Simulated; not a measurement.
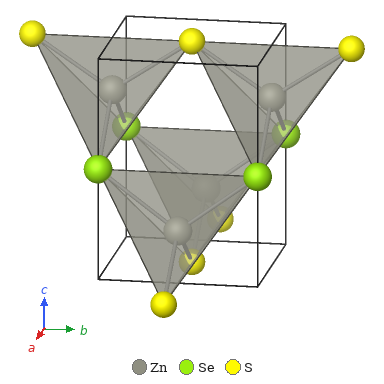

System: Zn₂SeS, space group P-4m2 (No. 115). The picture shows the conventional cell.

The given structure:
```yaml
crystal:
  lattice:
    - [3.88670, 0.00000, 0.00000]
    - [0.00000, 3.88670, 0.00000]
    - [0.00000, 0.00000, 5.49067]
  atoms:
    - { symbol: Zn, position: [0.50000, 0.00000, 0.76333] }
    - { symbol: Zn, position: [0.00000, 0.50000, 0.23667] }
    - { symbol: Se, position: [0.00000, 0.00000, 0.50000] }
    - { symbol: S, position: [0.50000, 0.50000, 0.00000] }
```

Computed with an electronic-structure code: perturbation theory at the zone centre of a relaxed insulator, optical modes (intensities summed over a level), dielectric tensors and Born charges, a negative frequency is imaginary, spin-unpolarised plane waves. Level: PBEsol.

periodic directions 3; potentials PAW; wave cutoff 420 eV; k mesh 6×6×4.

Describe the result: the infrared spectrum of the zone-centre phonons.

The strongest infrared line is at 284.8 cm⁻¹, followed by 218.0 (78 % of it), 285.1 (49 % of it) and 212.3 (38 % of it).

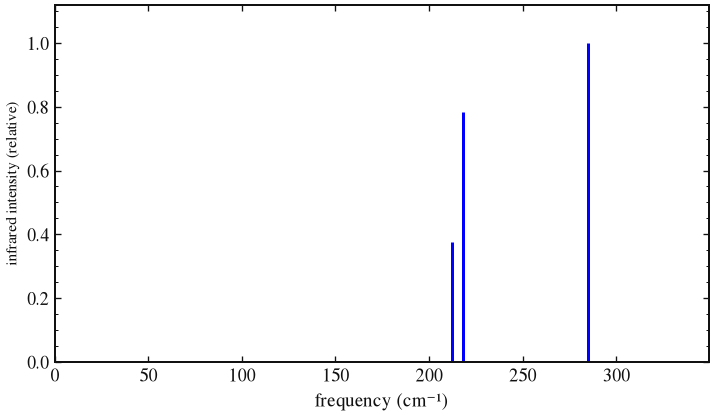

The spectrum is scaled to its strongest line. These are zero-field (TO) frequencies; inactive modes don't show.

Caveats: response not fully shown to be converged on the k mesh.

Timing: the PBEsol phonon run behind this took 80 s of wall time on 2 threads of Intel Xeon Platinum 8488C (Sapphire Rapids), with a peak memory of 1.1 GiB. The command was `dft run input.yaml --threads 2 --pin off --max-ram 2211MiB --backend cpu --events-out ev --progress --plain --runs-dir out`. The host was shared, so the time is rough. The program was a development build.
